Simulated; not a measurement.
A series of calculations on TiC

### Relaxation

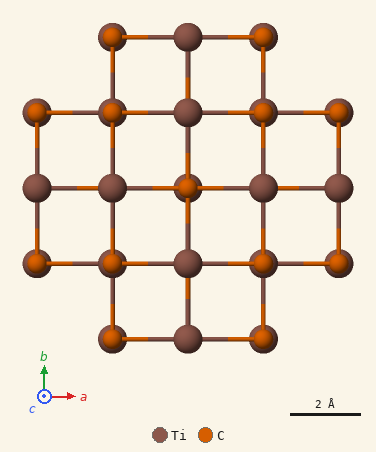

Crystalline TiC (set up in Fm-3m), before the relaxation. A ball-and-stick model of the conventional cell (4 times the calculation's cell), seen along the c axis. Lengths and directions refer to the drawn axes.

Computed with DFT PBEsol, scalar-relativistic, plane waves, PAW.

Input
```yaml
crystal:
  lattice:
    - [0.0, 2.164, 2.164]
    - [2.164, 0.0, 2.164]
    - [2.164, 2.164, 0.0]
  atoms:
    - { symbol: Ti, position: [0.0, 0.0, 0.0] }
    - { symbol: C, position: [0.5, 0.5, 0.5] }
basis:
  ecutwfc: 420
kpoints:
  mp_grid: { grid: [16, 16, 16] }
hamiltonian:
  xc: pbesol
scf:
  occupations: { method: gaussian, width: 0.1 }
output:
  forces: true
  stress: true
  eigenvalues: true
relax:
  adjacent_minimum: "off"
  f_tol: 0.005
  max_steps: 80
  cell: { stress_tol: 0.05 }
```

Command:
```bash
dft run input.yaml --threads 1 --pin off --max-ram 2560MiB --backend cpu --events-out ev --progress --plain --runs-dir out
```

> Predict the outcome.

The energy falls by 4.8 meV per atom in 2 accepted moves (3 points after the start). All forces vanish by symmetry, so only the cell relaxes. Pressure: −6.16 GPa at the start and −0.03 GPa at the end. The SCF was repeated once at an unchanged geometry on a basis and grid sized afresh for the cell, which shifted the energy by 0.4 meV per atom at most. No atom moves by more than 0.005 Å relative to the cell. Cell: a = b = c 4.328 → 4.293 Å (−0.8 %). Volume −2.4 %. Near-neighbour distances that change, for instance: Ti1–Ti1 3.060 → 3.036 Å, Ti1–C2 2.164 → 2.147 Å. The space group stays Fm-3m (No. 225).

### Relaxation

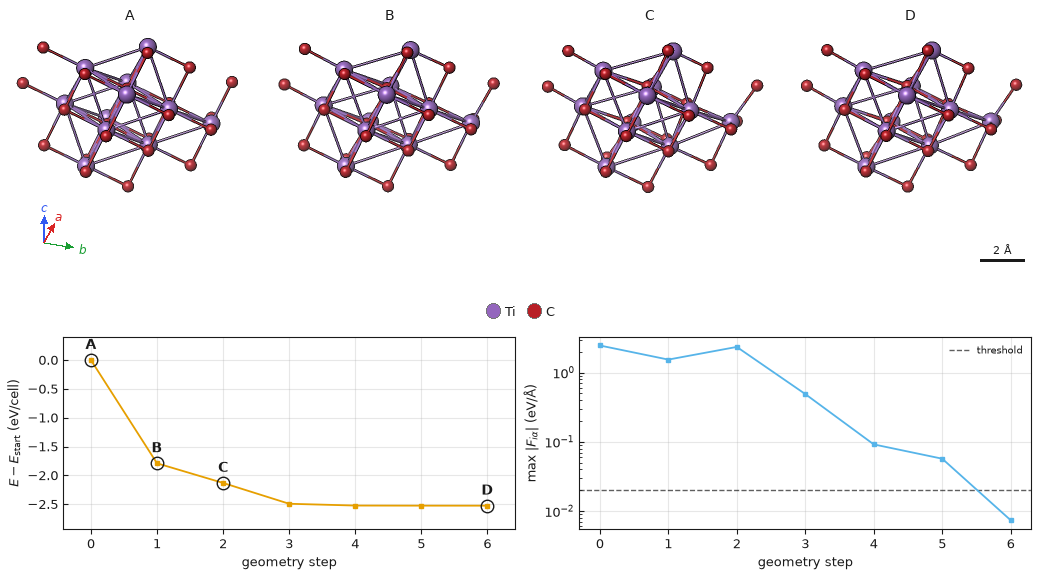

Frames of a relaxation of a slab of composition TiC (cut from the Fm-3m phase), marked on the history of the run. Style: ball-and-stick. Shown: the atoms within 5.0 Å of the atom that moves most (axes of the 2 × 1 repeat of the cell, outlined in the plane, without the vacuum (origin shifted)), from a free direction.

Case: (2 2 1) slab, atoms relaxed. The slab is the (2 2 1) face of TiC.

Computed with an electronic-structure code, DFT PBEsol, scalar-relativistic, plane waves, PAW.

Input
```yaml
crystal:
  lattice:
    - [3.0358717259, 0.0, 0.0]
    - [0.0, 9.1076151777, 0.0]
    - [0.0, 0.0, 25.733427421]
  atoms:
    - { symbol: Ti, position: [0.5, 0.2777777778, 0.2914497116] }
    - { symbol: C, position: [0.0, 0.7777777778, 0.2914497116] }
    - { symbol: Ti, position: [0.0, 0.5555555556, 0.3192564167] }
    - { symbol: C, position: [0.5, 0.0555555556, 0.3192564167] }
    - { symbol: Ti, position: [0.5, 0.8333333333, 0.3470631218] }
    - { symbol: C, position: [0.0, 0.3333333333, 0.3470631218] }
    - { symbol: Ti, position: [0.0, 0.1111111111, 0.374869827] }
    - { symbol: C, position: [0.5, 0.6111111111, 0.374869827] }
    - { symbol: Ti, position: [0.5, 0.3888888889, 0.4026765321] }
    - { symbol: C, position: [0.0, 0.8888888889, 0.4026765321] }
    - { symbol: Ti, position: [0.0, 0.6666666667, 0.4304832372] }
    - { symbol: C, position: [0.5, 0.1666666667, 0.4304832372] }
    - { symbol: Ti, position: [0.5, 0.9444444444, 0.4582899423] }
    - { symbol: C, position: [0.0, 0.4444444444, 0.4582899423] }
    - { symbol: Ti, position: [0.0, 0.2222222222, 0.4860966474] }
    - { symbol: C, position: [0.5, 0.7222222222, 0.4860966474] }
    - { symbol: Ti, position: [0.5, 0.5, 0.5139033526] }
    - { symbol: C, position: [0.0, 0.0, 0.5139033526] }
    - { symbol: Ti, position: [0.0, 0.7777777778, 0.5417100577] }
    - { symbol: C, position: [0.5, 0.2777777778, 0.5417100577] }
    - { symbol: Ti, position: [0.5, 0.0555555556, 0.5695167628] }
    - { symbol: C, position: [0.0, 0.5555555556, 0.5695167628] }
    - { symbol: Ti, position: [0.0, 0.3333333333, 0.5973234679] }
    - { symbol: C, position: [0.5, 0.8333333333, 0.5973234679] }
    - { symbol: Ti, position: [0.5, 0.6111111111, 0.625130173] }
    - { symbol: C, position: [0.0, 0.1111111111, 0.625130173] }
    - { symbol: Ti, position: [0.0, 0.8888888889, 0.6529368782] }
    - { symbol: C, position: [0.5, 0.3888888889, 0.6529368782] }
    - { symbol: Ti, position: [0.5, 0.1666666667, 0.6807435833] }
    - { symbol: C, position: [0.0, 0.6666666667, 0.6807435833] }
    - { symbol: Ti, position: [0.0, 0.4444444444, 0.7085502884] }
    - { symbol: C, position: [0.5, 0.9444444444, 0.7085502884] }
basis:
  ecutwfc: 420
kpoints:
  mp_grid: { grid: [11, 4, 1] }
hamiltonian:
  xc: pbesol
scf:
  occupations: { method: gaussian, width: 0.1 }
output:
  forces: true
  eigenvalues: true
  write_density: true
  write_potential: true
  elf: true
  volumetric_format: npy
relax:
  adjacent_minimum: "off"
  f_tol: 0.02
  max_steps: 60
efield:
  axis: 3
  dipole_correction: true
  ramp_width: 0.04
```

Command:
```bash
dft run input.yaml --threads 4 --pin off --max-ram 10240MiB --backend cpu --events-out ev --progress --plain --runs-dir out
```

> Describe the path.

The energy falls by 2.526 eV per cell of the calculation in 6 geometry steps. The largest force component goes from 2.5 to 0.0074 eV/Å. The largest moves relative to the layer's centre, 0.26 Å, are those of Ti1 and Ti31. Ti31 goes at 54° to the normal (−c side). Largest moves by element: Ti 0.26 Å, C 0.22 Å. The cell doesn't change. Some distances before and after: C30–Ti31 2.147 → 1.854 Å, Ti29–Ti31 3.036 → 3.277 Å, Ti29–C32 2.147 → 1.915 Å, Ti25–Ti31 3.036 → 2.878 Å. Bond angles that change, for instance: Ti29–C28–Ti31 90.0° → 103.5°, Ti25–C28–Ti29 180.0° → 167.3°, Ti23–C28–Ti31 180.0° → 167.8°. Energy changes below include the shifts from bases selected anew. From step 0 to 1: Ti atoms move most (0.20 Å), energy −1.791 eV per cell of the calculation. From step 1 to 2: C atoms move most (0.18 Å), energy −0.341 eV per cell of the calculation. From step 2 to 6: Ti and C atoms move most (0.06 Å), energy −0.394 eV per cell of the calculation.

```
step  E − E(0), meV/atom  largest force component, eV/Å
   0                0.00                         2.4587
   1              -55.95                         1.5385
   2              -66.60                         2.3442
   3              -77.89                         0.4893
   4              -78.86                         0.0919
   5              -78.91                         0.0571
   6              -78.92                         0.0074
```

### A change

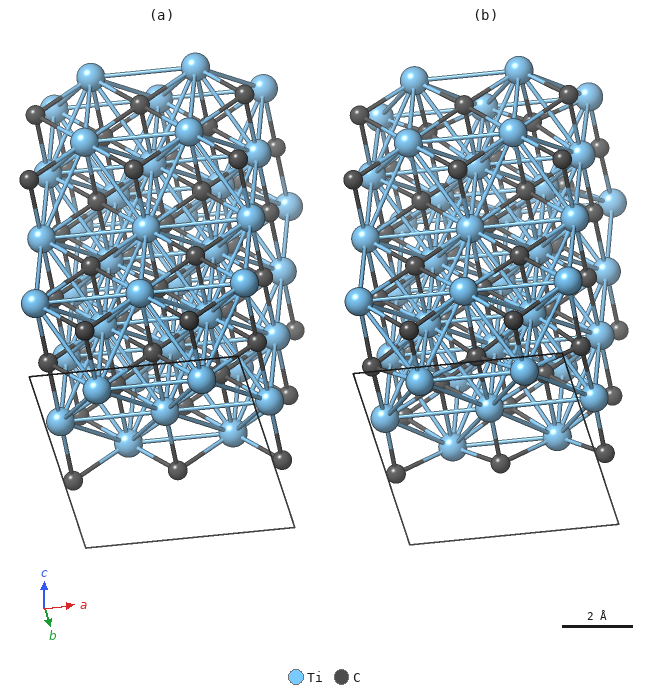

Left: a (2 2 1) slab of TiC as cut from the relaxed bulk. Right: the same structure after one change, at the same scale. Style: ball-and-stick. Shown: the 2 × 1 repeat of the cell, outlined in the plane, without the vacuum, from a free direction.

Level of theory: DFT PBEsol, scalar-relativistic, plane waves, PAW. (plane-wave cutoff 420 eV; occupations gaussian; smearing width 0.1 eV; no spin polarisation) The k-mesh is chosen for each cell (11×4×47, 11×4×1).

The atoms of the slab are relaxed at the bulk's in-plane cell.

And its effect?

Answer. The surface energy (mean of the two faces) falls from 5.52 to 4.78 J/m². The top spacing, between the TiC and TiC planes, goes from 0.72 to 0.70 Å (−2.8 %), the bottom one (TiC to TiC) from 0.72 to 0.70 Å (−2.8 %). The top plane rumples by 0.04 Å. The cell stays as it was. The largest moves relative to the layer's centre, 0.26 Å, are those of Ti atoms. Largest moves by element: Ti 0.26 Å, C 0.22 Å. Some distances before and after: C–Ti 2.147 → 1.854 to 2.285 Å, Ti–Ti 3.036 → 2.878 to 3.277 Å.

### Scan

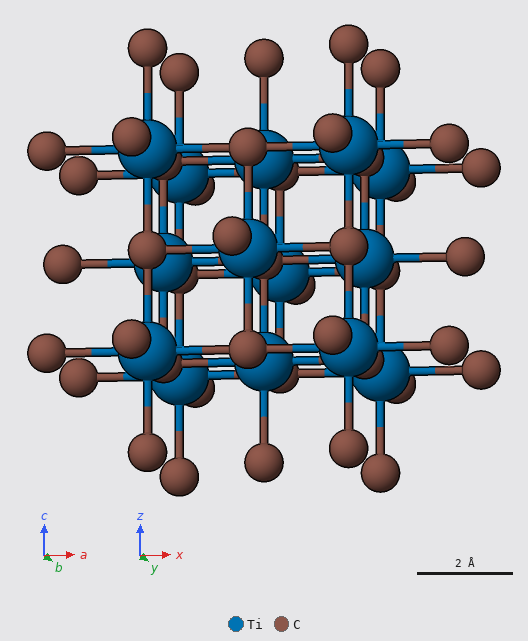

A scan of solid TiC (Fm-3m): the ratio of the cell's length along z to its lengths across, counted as 1 for the reference, is changed at fixed volume (a tetragonal or Bain path), with the atoms kept at their fractional coordinates. x, y and z are the Cartesian axes of the input. The picture shows the reference cell. A ball-and-stick model of the conventional cell (4 times the calculation's cell), seen along the b axis, with a slight tilt. Lengths and directions refer to the drawn axes.

These are results of DFT PBEsol, scalar-relativistic, plane waves, PAW, not measurements. (plane-wave cutoff 420 eV; k-point mesh 26 × 26 × 26; occupations gaussian; smearing width 0.15 eV; no spin polarisation). Energies (free energies at the smearing named) are counted from the relaxed crystal.

```xyz
2
Lattice="0.0000 2.1467 2.1467 2.1467 0.0000 2.1467 2.1467 2.1467 0.0000" Properties=species:S:1:pos:R:3 pbc="T T T"
Ti    2.1467    2.1467    0.0000
C     2.1467    2.1467    2.1467
```

Question: What energies does the calculation give (the relative ratio: 0.650, 0.707, 0.780, 0.850, 0.920, 0.960, 1.000, 1.050, 1.100, 1.200, 1.300, 1.414, 1.500)?

Answer:
```
axial ratio over its reference value  ΔE (meV/atom)
                               0.650           2568
                               0.707           1600
                               0.780            744
                               0.850            286
                               0.920             68
                               0.960             15
                               1.000              0
                               1.050             20
                               1.100             74
                               1.200            264
                               1.300            543
                               1.414            952
                               1.500           1313
```

The lowest computed point lies at the relative ratio 1.00 (0 meV/atom). The end points stand at 2568 meV/atom (0.65) and 1313 meV/atom (1.50). The distortion takes the space group from Fm-3m to I4/mmm. At the relative ratio 1.50 the cell of the drawing goes a 4.293 → 3.751 Å, b 4.293 → 3.751 Å, c 4.293 → 5.626 Å.

The computed profile:

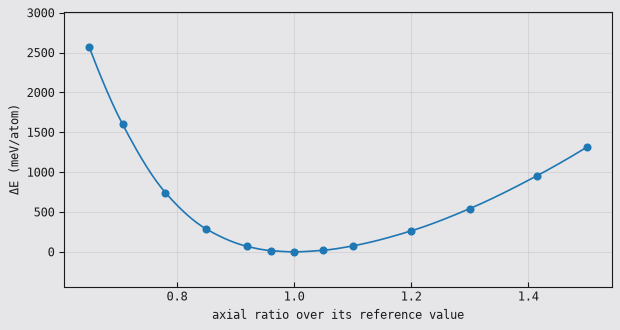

Wall times, where recorded: PBEsol cell relaxation (2 atoms), 7.1 s on one thread; PBEsol single point (15 runs, 2 to 32 atoms), 3 to 70 s each on 1 to 4 threads; PBEsol relaxation (32 atoms), 7.1 min on 4 threads. They ran on Intel Xeon Platinum 8488C (Sapphire Rapids). This isn't a like-for-like benchmark. The hosts were shared, so the times are rough. The program was a development build.
